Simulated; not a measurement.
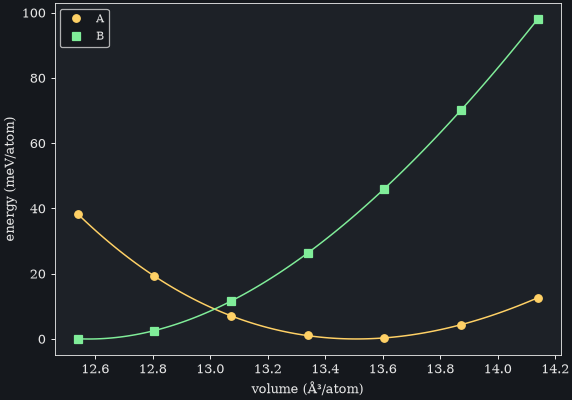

The figure compares two calculations of the energy against volume, each curve from its own zero. The first is for CuPd, space group Pm-3m (No. 221).

The cell holds 2 atoms.

Calculation: plane-wave DFT, no spin polarisation; energies at scaled volumes of the given cell, shape and fractions fixed, counted from the fit's minimum, third-order Birch-Murnaghan fit. Level: HSE06.

k mesh 6×6×6; occupations Fermi–Dirac; smearing width 0.05 eV; potentials built-in PAW; wave cutoff 420 eV; density cutoff 1680 eV.

In the second, the level changes from HSE06 to LDA. The second calculation uses k mesh 9×9×9.

> Which of A and B is the second calculation, and what did the change do?

B. The equilibrium volume falls from 13.51 to 12.58 Å³/atom (−6.9 %) and the bulk modulus rises from 151 to 207 GPa (+37 %).

For HSE06, limits of the calculation: coarse k mesh.

For LDA, limits of the calculation: the fit and the printed pressures may not fully agree, or the minimum may lie near the end of the range.

V0 and the bulk modulus come from third-order Birch–Murnaghan fits.

Run times: 16 timed runs behind this (inputs of 2 atoms) needed 3.7 s to 1.9 min of wall time each (median 15 s), on 2 threads of AMD EPYC 7R13 (Zen 3) or Intel Xeon at 2.5 GHz (Skylake/Cascade Lake), plus one NVIDIA H100 GPU for 7 of the runs. The hosts were shared, and the program was a development build.
